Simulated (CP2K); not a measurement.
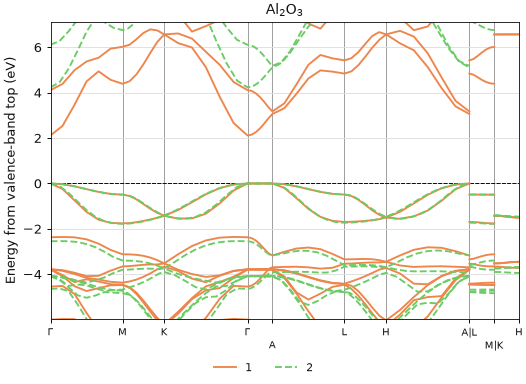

Band structures of Al2O3, space group P-3m1, 5 atoms in the cell (a = 3.017 Å, c = 7.575 Å (hexagonal axes)), by two methods on the same cell. Each is counted from its own valence-band top.

### Which curve is which? The methods: PBEsol, TASK.

1 is PBEsol; 2 is TASK. PBEsol gives a gap of 2.12 eV along the path and TASK gives a gap of 4.23 eV along the path.

Settings. PBEsol: POTENTIAL_UZH Al GTH-PBE-q3, O GTH-PBE-q6; TZVP-MOLOPT-PBE-GTH basis, no spin polarisation, no spin-orbit coupling, 10×10×4 k mesh, Fermi-Dirac smearing of 0.1 eV (CP2K). TASK: POTENTIAL_UZH Al GTH-SCAN-q3, O GTH-SCAN-q6; TZVP-MOLOPT-SCAN-GTH basis, no spin polarisation, no spin-orbit coupling, 10×10×4 k mesh, Fermi-Dirac smearing of 0.05 eV (CP2K).

Bands are joined in order of energy. The cell is at −5 GPa in TASK and −2 GPa in PBEsol. The potentials were made for another functional. The basis of atomic orbitals isn't converged, which shifts gaps and empty levels. The usual form of Al2O3 is corundum. LDA, GGA and most meta-GGA functionals understate gaps.

Wall time of the runs with 5 atoms in the input: PBEsol band structure, 39 s on 4 MPI ranks of Arm Neoverse V2; TASK band structure, 76 s on 3 MPI ranks of Arm Neoverse V1. Launch command of the longer: `OMP_NUM_THREADS=1 mpirun -n 3 cp2k.psmp -i al2o3_bands.inp -o al2o3_bands.out`. Each time covers all that its run computed. The hosts were shared, so the times are rough.
